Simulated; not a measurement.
Read the following structure.

```cif
data_structure
_symmetry_space_group_name_H-M 'P 1'
_symmetry_Int_Tables_number 1
_cell_length_a 2.4673
_cell_length_b 2.4673
_cell_length_c 7.8031
_cell_angle_alpha 90.000
_cell_angle_beta 90.000
_cell_angle_gamma 120.000
_cell_volume 41.14
loop_
_atom_site_label
_atom_site_type_symbol
_atom_site_fract_x
_atom_site_fract_y
_atom_site_fract_z
_atom_site_occupancy
C1 C 0.00000 0.00000 0.25000 1
C2 C 0.00000 0.00000 0.75000 1
C3 C 0.33333 0.66667 0.25000 1
C4 C 0.66667 0.33333 0.75000 1
```

Characterise the structure given above.

Answer. The element is carbon. The space group is P6_3/mmc (No. 194); the lattice is primitive hexagonal. Among the common structure types it is graphite type. The cell holds four atoms. C bonds to three C in a trigonal planar arrangement at 1.42 Å. The contacts within bonding distance build C layers parallel to (001).

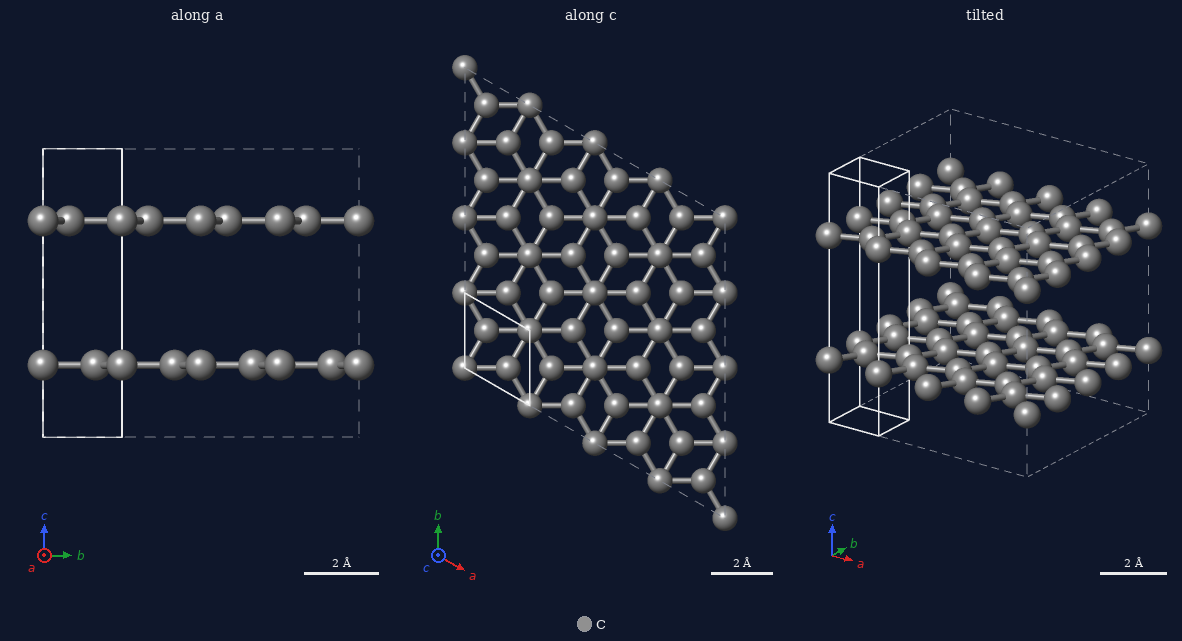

Structure drawing (ball-and-stick), viewed along the a axis, along the c axis and slightly off an axis. The drawing covers 4×4×1 cells, and the solid lines enclose one conventional unit cell. Colours: carbon grey.

The structure was taken from a structure listed in the Materials Project. Earlier steps of the study may have refined or changed the cell and positions. A calculation with the program used it as input.

Time and hardware: a run of the r2SCAN single point behind this (4 atoms in its input) took 30 s of wall time on one thread of Arm Neoverse V1, with a peak memory of 0.42 GiB. Command: `dft run input.yaml --threads 1 --pin off --max-ram 2560MiB --backend cpu --events-out ev --progress --plain --runs-dir out`. The host was shared with other jobs. The program was a development build.
